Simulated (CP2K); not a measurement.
## A series of single points on WS2

System: WS2 (R3m, 3 atoms in the cell).
Method: Kohn-Sham DFT of a periodic cell, PBE, GTH-PBE with UZH-TZVP basis, no spin polarisation (CP2K 2026.2).

The 6 runs differ only in the geometry, by an even scaling of the cell at fixed fractional positions. The structure derives from an entry of the Crystallography Open Database.

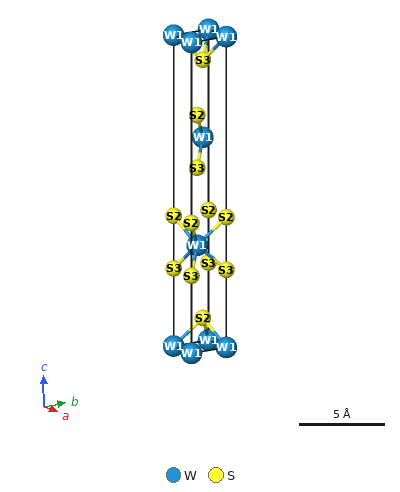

Figure 1. The structure of run 4 (ball-and-stick view of the cell 3 times as large as that of the calculation, set on its symmetry axes, seen slightly off an axis; atoms are numbered from 1 in the order of the input).

**Input of run 4**
```
&GLOBAL
  PROJECT ws2_eos
  RUN_TYPE ENERGY_FORCE
  PRINT_LEVEL LOW
&END GLOBAL
&FORCE_EVAL
  METHOD QS
  STRESS_TENSOR ANALYTICAL
  &DFT
    BASIS_SET_FILE_NAME BASIS_MOLOPT_UZH
    POTENTIAL_FILE_NAME POTENTIAL_UZH
    WFN_RESTART_FILE_NAME previous-RESTART.kp
    &MGRID
      CUTOFF 450
      REL_CUTOFF 60
      NGRIDS 5
    &END MGRID
    &QS
      METHOD GPW
      EPS_DEFAULT 1.0E-10
    &END QS
    &KPOINTS
      SCHEME MONKHORST-PACK 10 10 10
      GAMMA_CENTERED T
      SYMMETRY T
      SYMMETRY_BACKEND SPGLIB
    &END KPOINTS
    &SCF
      SCF_GUESS RESTART
      EPS_SCF 1.0E-6
      MAX_SCF 100
      ADDED_MOS 15
      CHOLESKY OFF
      EPS_EIGVAL 1.0E-7
      &DIAGONALIZATION ON
        ALGORITHM STANDARD
      &END DIAGONALIZATION
      &MIXING ON
        METHOD BROYDEN_MIXING
        ALPHA 0.4
        BETA 1.5
        NBUFFER 8
      &END MIXING
      &SMEAR ON
        METHOD FERMI_DIRAC
        ELECTRONIC_TEMPERATURE [K] 580.226
      &END SMEAR
    &END SCF
    &XC
      &XC_FUNCTIONAL
        &GGA_X_PBE
        &END GGA_X_PBE
        &GGA_C_PBE
        &END GGA_C_PBE
      &END XC_FUNCTIONAL
    &END XC
    &PRINT
      &KPOINTS ON
      &END KPOINTS
      &MULLIKEN ON
      &END MULLIKEN
      &MO ON
        ENERGIES T
        OCCUPATION_NUMBERS T
        &EACH
          QS_SCF 0
        &END EACH
        ADD_LAST NUMERIC
      &END MO
    &END PRINT
  &END DFT
  &SUBSYS
    &CELL
      A 6.4699298698 0.0000000000 0.0000000000
      B 5.6889710567 3.0814932804 0.0000000000
      C 5.6889710566 1.4417854203 2.7233904676
      PERIODIC XYZ
    &END CELL
    &COORD
      SCALED
      W   0.0000000000 0.0000000000 0.0000000000
      S   0.5810000000 0.5810000000 0.5810000000
      S   0.7503000000 0.7503000000 0.7503000000
    &END COORD
    &KIND W
      BASIS_SET TZVP-MOLOPT-PBE-GTH-q14
      POTENTIAL GTH-PBE-q14
    &END KIND
    &KIND S
      BASIS_SET TZVP-MOLOPT-PBE-GTH-q6
      POTENTIAL GTH-PBE-q6
    &END KIND
    &PRINT
      &ATOMIC_COORDINATES ON
      &END ATOMIC_COORDINATES
      &CELL ON
      &END CELL
    &END PRINT
  &END SUBSYS
  &PRINT
    &FORCES ON
    &END FORCES
    &STRESS_TENSOR ON
    &END STRESS_TENSOR
  &END PRINT
&END FORCE_EVAL
```

Command:
```bash
OMP_NUM_THREADS=1 cp2k.psmp -i ws2_eos.inp -o ws2_eos.out
```

Lattice vectors (Å) and fractional positions of run 4:
```
   6.469930    0.000000    0.000000
   5.688971    3.081493    0.000000
   5.688971    1.441785    2.723390
W   0.000000  0.000000  0.000000
S   0.581000  0.581000  0.581000
S   0.750300  0.750300  0.750300
```

Run 3 differs from it as follows:
```diff
-      A 6.4699298698 0.0000000000 0.0000000000
-      B 5.6889710567 3.0814932804 0.0000000000
-      C 5.6889710566 1.4417854203 2.7233904676
+      A 6.3842253431 0.0000000000 0.0000000000
+      B 5.6136115734 3.0406739936 0.0000000000
+      C 5.6136115733 1.4226866759 2.6873148229
```

**Results, with one run withheld**

| run | volume per atom (Å³) | free energy per atom, from the lowest run given (meV) | pressure (GPa) | gap on the mesh (eV) |
| --- | --- | --- | --- | --- |
| 1 | 16.679 | 70.80 | 16.37 | 0.99 |
| 2 | 17.034 | 39.68 | 11.82 | 1.02 |
| 3 | 17.389 | ? | ? | ? |
| 4 | 18.099 | 0.00 | 0.71 | 1.08 |
| 5 | 18.454 | 1.81 | −2.28 | 1.10 |
| 6 | 18.809 | 9.90 | −4.98 | 1.12 |

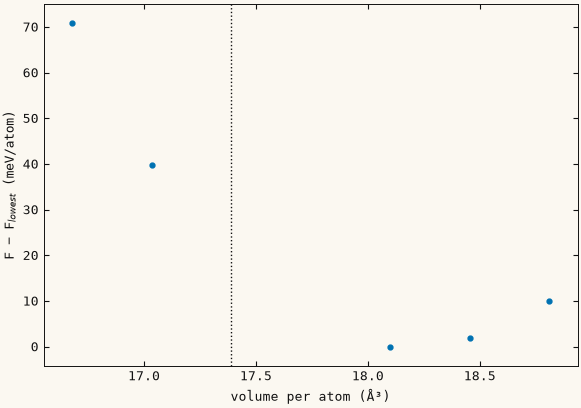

Figure 2. Free energy per atom of the runs given; the dotted line marks run 3.

Fit the runs given and predict run 3.

A cubic polynomial in V^(−2/3) (the Birch–Murnaghan form), fitted to the 5 runs given, misses them by at most 0.01 meV per atom. With x = V^(−2/3) − 0.14678 Å⁻², it reads F = 4.2595 + 4138.9 x + 9.6827e+05 x² + 1.092e+06 x³ (meV per atom). At run 3 it gives 18.13 meV per atom, and the run itself gives 18.12. The slope of the fit gives a pressure −dF/dV of 7.71 GPa there, and the run prints 7.72 GPa. The fit has its minimum at 18.180 Å³ per atom, where V d²F/dV² gives 158 GPa. Cell shape and fractional positions are held, so this is the stiffness under even scaling; the relaxed bulk modulus wasn't computed and can be far lower in a crystal of layers, chains or molecules like this one. The gap on the mesh goes, without turning, from 0.99 eV in run 1 to 1.12 eV in run 6; run 3 has 1.04 eV. These are gaps of this functional on this mesh, which can miss the band edges; they aren't the measured gap.

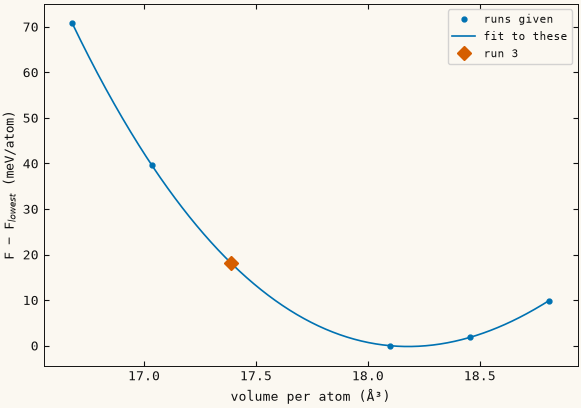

Figure 3. The fit and the withheld run.

**Some lines of the output (run 3)**
```
[...]
 CELL_REF| Volume [angstrom^3]:                                        52.167090
                        Smear method:                                FERMI_DIRAC
  Step     Update method      Time    Convergence         Total energy    Change
  Fermi energy:                                                 0.35427506948695
  Total energy:                                               -88.66749756159165
  Total energy (extrapolated to T->0):                        -88.66749755556509
 MO| E(Fermi):            0.354275 a.u.          9.640315 eV
 MO| Band gap:            0.134743 a.u.          3.666554 eV
 MO| Band gap:            0.145990 a.u.          3.972585 eV
 MO| Band gap:            0.145365 a.u.          3.955583 eV
 MO| Band gap:            0.144222 a.u.          3.924477 eV
 MO| Band gap:            0.137308 a.u.          3.736345 eV
 MO| Band gap:            0.112488 a.u.          3.060950 eV
 MO| Band gap:            0.121614 a.u.          3.309296 eV
```

Notes: Spin–orbit coupling is left out, which matters for W.

Run times: 6 timed runs behind this (PBE single point; inputs of 3 atoms) took 92 s to 1.8 min of wall time each (median 96 s), on one thread of Arm Neoverse V1. The hosts were shared with other jobs, which can slow a run.
